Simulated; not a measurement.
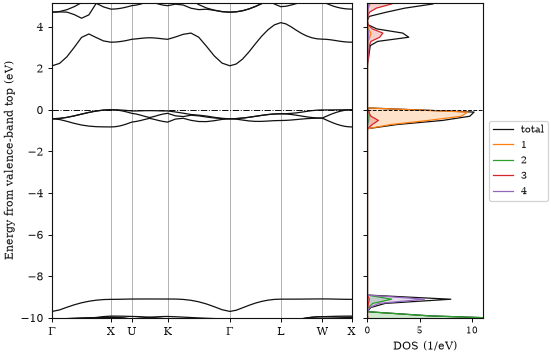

Band structure and density of states. Energies are counted from the top of the valence band. The path runs straight from each named point to the next. The partial curves are projected on Löwdin-orthogonalised atomic shells; they sum to less than the total at higher energies, where shells without a projector contribute.

Structure: Rb₂S, space group Fm-3m (No. 225), 3 atoms in the cell; a = 5.41 Å, b = 5.41 Å, c = 5.41 Å, α = 60.00°, β = 60.00°, γ = 60.00°.

Method: DFT, PBE, PAW with the program's default frozen-core files, scalar-relativistic, no spin polarisation, 7×7×7 k mesh.

### Assign each number in the legend. The candidates: Rb 4p, Rb 5s, S 3p, S 3s.

1 is S 3p; 2 is Rb 4p; 3 is Rb 5s; 4 is S 3s.

### Metal, semiconductor or insulator, and what is the gap?

The bands leave a gap. The gap along this path is 2.11 eV and indirect, from the valence-band top at X to the conduction-band bottom at Γ; the smallest direct gap is 2.55 eV, at Γ.

Timing: the run behind this (3 atoms in its input) took 13 s (wall time) on one thread (processor not recorded). The program was a development build.
